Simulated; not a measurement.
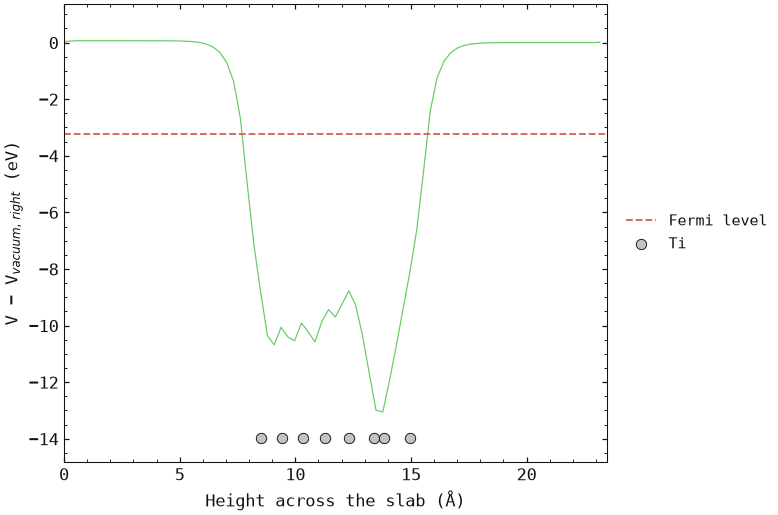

Write a caption with the findings.

Plane-averaged electrostatic potential energy of an electron across the slab; circles at the bottom mark the heights of the atoms (positions after relaxation). System: a (111) slab cut from Ti (Im-3m), 8 atoms in the cell. Method: DFT PBE+D3(BJ), scalar-relativistic, plane waves, PAW, no spin polarisation, 9×9×1 k mesh, Gaussian smearing of 0.1 eV.

The work function is 3.22 eV at the right face and 3.28 eV at the left. The vacuum levels differ by 0.06 eV, so the slab carries a dipole along its normal. Atoms held fixed in the relaxation can make the faces differ, or add to their difference. The outermost atoms are 6.4 Å apart, which leaves 17.0 Å of vacuum in a cell 23.5 Å high.

Time and hardware: a run of the PBE+D3(BJ) relaxation behind this (8 atoms in its input) took 28 s (wall time) on 4 threads of Intel Xeon 6975P-C (Granite Rapids), with a peak memory of 0.99 GiB. The host was shared with other jobs. The program was a development build.
